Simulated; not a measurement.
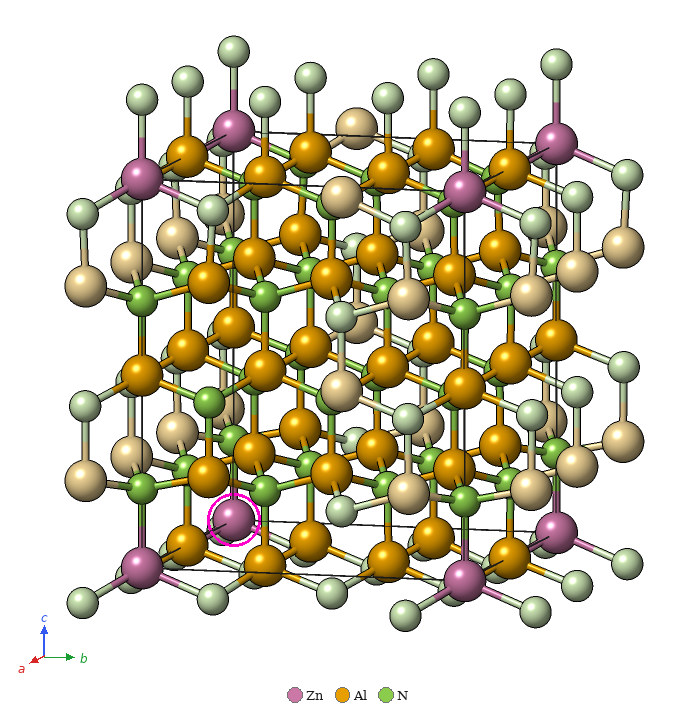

Drawn in the ball-and-stick manner and seen slightly off an axis. The lines enclose the cell (the run's own, in a reduced setting); boundary atoms appear with their images. The bonded neighbours beyond the faces are included, in fainter colours.

Lattice: a = 6.22 Å, b = 8.23 Å, c = 9.96 Å, α = 90.00°, β = 90.00°, γ = 100.89°.

Sticks join Al–N up to 2.38 Å, N–Zn up to 2.51 Å (cut-off distances).

The composition is Al23ZnN24.

### What surrounds each Al atom?

Four N in a tetrahedral arrangement at about 1.8 to 1.9 Å.

### Look at the ringed atom: what is it and what does it bond to?

It is the only zinc atom in the cell, bonded to four N in a tetrahedral arrangement at about 2.0 Å.

### In how many dimensions do the bonds extend?

The bonds build a three-dimensional framework.

The initial geometry was a structure as deposited in the Crystallography Open Database, repeated into a supercell with a point defect put in. The atoms were relaxed in a fixed cell with the program, DFT, PBE, plane-wave PAW, scalar-relativistic, frozen cores.

Run time: the run behind this (48 atoms in its input) took 3.6 min on 4 threads of Arm Neoverse V1, with a peak memory of 2.6 GiB. The command was `dft run input.yaml --threads 4 --pin off --max-ram 8192MiB --backend cpu --events-out ev --progress --plain --runs-dir out`. The host was shared with other jobs. The program was a development build.
